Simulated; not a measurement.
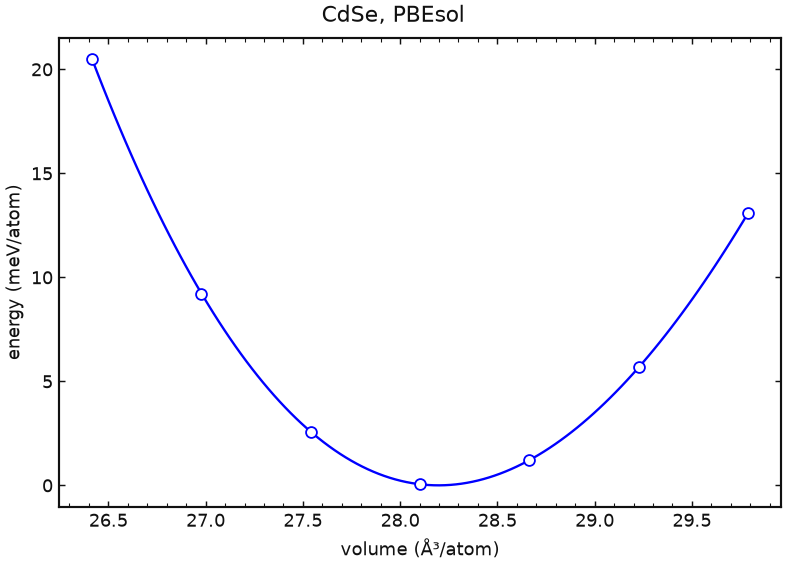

The picture above shows the energy against volume for CdSe, space group P6_3mc (No. 186).

Structure:
```
Cd Se
1.0
     4.30000    0.00000    0.00000
    -2.15000    3.72391    0.00000
     0.00000    0.00000    7.02000
Cd Se
2 2
Direct
  0.66667 0.33333 0.50000
  0.33333 0.66667 0.00000
  0.66667 0.33333 0.88500
  0.33333 0.66667 0.38500
```

How it was computed, with an electronic-structure code: all-electron LAPW DFT, no spin polarisation; energies at scaled volumes of the given cell, shape and fractions fixed, counted from the fit's minimum, third-order Birch-Murnaghan fit. Level: PBEsol.

- k mesh: 7×7×4
- occupations: Fermi–Dirac
- smearing width: 0.05 eV
- potentials: all electron LAPW, scalar relativistic
- program settings: basis error eV/atom 0.002

This calculation gives: equilibrium volume 28.20 Å³/atom and bulk modulus 51.7 GPa.

Now the level changes from PBEsol to LDA. What happens?

The equilibrium volume falls from 28.20 to 27.17 Å³/atom (−3.7 %) and the bulk modulus rises from 51.7 to 57.4 GPa (+11 %).

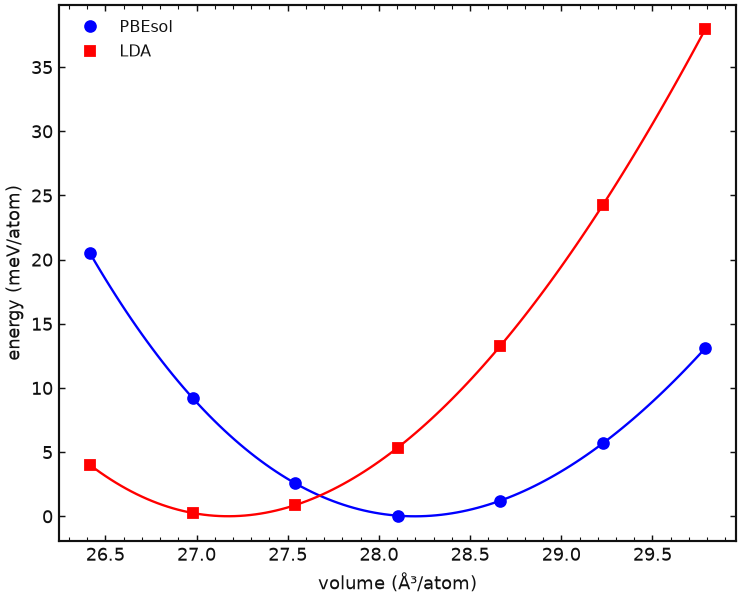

The two results together.

For both, limits of the calculation: the atomic fractions, and in a volume scan the shape, are frozen while scaling, which makes layered, chain and framework solids too stiff.

V0 and the bulk modulus come from third-order Birch–Murnaghan fits.

Wall time of the runs with 4 atoms in the input: LDA equation of state, 3.8 min; PBEsol equation of state, 4.3 min. They ran on 2 threads of AMD EPYC 7R43 (Zen 3). The times give a sense of scale, and aren't a controlled comparison. The hosts were shared, so the times are rough. The program was a development build.
